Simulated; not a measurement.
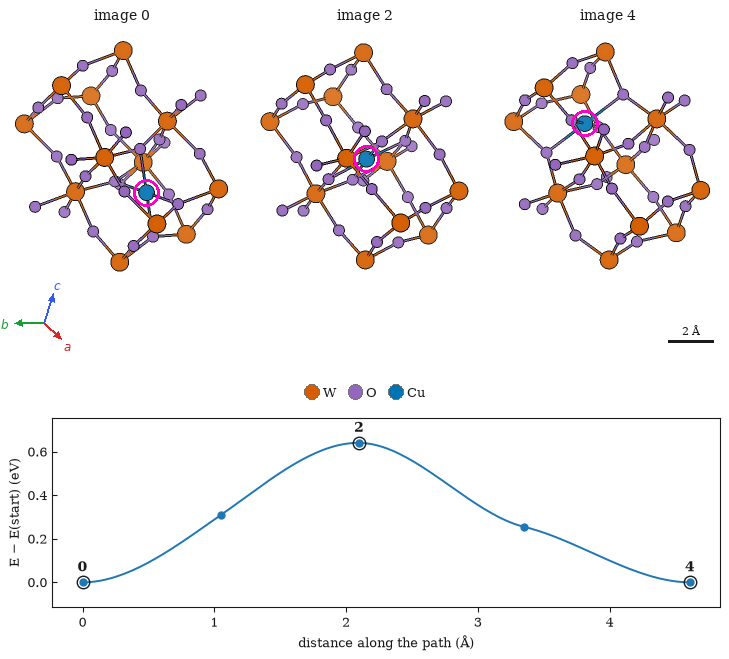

NEB run on a defect cell of composition CuW$_{4}$O$_{12}$ (17 atoms in the cell). Images are numbered from 0 (start) to 4 (end). Style: ball-and-stick. Shown: the atoms within 4.9 Å of the middle of the path, from a free direction. The moving atom is ringed, with any periodic copies. Bonds to atoms that aren't drawn are left out.

Computed with an electronic-structure code, DFT PBE, scalar-relativistic, plane waves, PAW.

Input
```yaml
crystal:
  lattice:
    - [-3.8261309343, 3.8261309343, 3.8261309343]
    - [3.8261309343, -3.8261309343, 3.8261309343]
    - [3.8261309343, 3.8261309343, -3.8261309343]
  atoms:
    - { symbol: W, position: [-0.0117448041, 0.491148001, 0.4715418618] }
    - { symbol: W, position: [0.5196373872, 0.0167635125, 0.5285182103] }
    - { symbol: W, position: [0.4803282323, 0.5088055874, -0.0029090841] }
    - { symbol: W, position: [0.0117448041, -0.0168311802, 0.0029090841] }
    - { symbol: O, position: [0.2143572013, 0.7520693946, 0.4663086957] }
    - { symbol: O, position: [0.7858494065, 0.2481209403, 0.5338405489] }
    - { symbol: O, position: [0.7856930539, 0.7518790597, 0.0377679167] }
    - { symbol: O, position: [0.2141731336, 0.2478603328, -0.0377032313] }
    - { symbol: O, position: [0.2957604742, 0.495362331, 0.6993264677] }
    - { symbol: O, position: [0.7044350085, -0.0963741757, 0.6997642554] }
    - { symbol: O, position: [0.7038959047, 0.504603592, 0.3003803247] }
    - { symbol: O, position: [0.2960107074, 0.0962921506, 0.300735987] }
    - { symbol: O, position: [0.0450441931, 0.7521360055, 0.7910745505] }
    - { symbol: O, position: [0.5388617787, 0.2479039213, 0.7929712593] }
    - { symbol: O, position: [0.4611546856, 0.7539529209, 0.2089981994] }
    - { symbol: O, position: [-0.0449949079, 0.245914766, 0.2071097781] }
    - { symbol: Cu, position: [0.5001691124, 0.5000538266, 0.5002626359] }
basis:
  ecutwfc: 420
  xc_grid: 2
kpoints:
  mp_grid: { grid: [3, 3, 3], shift: [0.0, 0.0, 0.0] }
hamiltonian:
  xc: pbe
scf:
  occupations: { method: gaussian, width: 0.02 }
output:
  forces: true
neb:
  images: 3
  f_tol: 0.05
  max_iterations: 70
  order_check: false
  final_atoms:
    - { symbol: W, position: [0.0167635125, 0.4882453022, 0.4971261253] }
    - { symbol: W, position: [0.491148001, 0.0196061392, 0.5028928051] }
    - { symbol: W, position: [0.5088055874, 0.5117146715, 0.0284773551] }
    - { symbol: W, position: [-0.0168311802, -0.0197402643, -0.0285759843] }
    - { symbol: O, position: [0.2481209403, 0.7142803914, 0.4622715338] }
    - { symbol: O, position: [0.7520693946, 0.2857606989, 0.5377121933] }
    - { symbol: O, position: [0.7518790597, 0.714111143, -0.0338139943] }
    - { symbol: O, position: [0.2478603328, 0.2855635641, 0.0336871992] }
    - { symbol: O, position: [0.2479039213, 0.454932662, 0.7090421425] }
    - { symbol: O, position: [0.7521360055, -0.038938545, 0.7070918124] }
    - { symbol: O, position: [0.7539529209, 0.5449547214, 0.2927982352] }
    - { symbol: O, position: [0.245914766, 0.0388049879, 0.2909096739] }
    - { symbol: O, position: [0.0962921506, 0.7955561636, 0.8002814433] }
    - { symbol: O, position: [0.504603592, 0.2042232673, 0.8007076873] }
    - { symbol: O, position: [0.495362331, 0.7960358634, 0.1996018568] }
    - { symbol: O, position: [-0.0963741757, 0.2038615689, 0.1991908157] }
    - { symbol: Cu, position: [0.5000538266, 0.9997911907, 0.9998847142] }
```

Command:
```bash
dft run input.yaml --threads 4 --pin off --max-ram 8192MiB --backend cpu --events-out ev --progress --plain --runs-dir out
```

Describe the mechanism and the energy profile.

Answer. The two ends have the same energy, and the highest point, image 2, lies 0.64 eV above the start. The Cu atom travels furthest, 3.82 Å from end to end, along [0 1 1], on a straight line. At the highest image its nearest neighbour (O) is 1.86 Å away, against 2.18 Å at the start, and the surrounding atoms stand up to 0.26 Å off the mean of their end positions. The band converged in 23 iterations, with a climbing image at the top.

Limits of the set-up: the cell has an odd number of electrons but was run without spin polarisation; the periodic images lie only 6.6 Å apart, so the values are limited by the cell's size.

The run took 9.6 min on 4 threads of Intel(R) Xeon(R) Platinum 8259CL CPU @ 2.50GHz (Skylake/Cascade Lake) (shared host), peak memory 1.4 GiB.
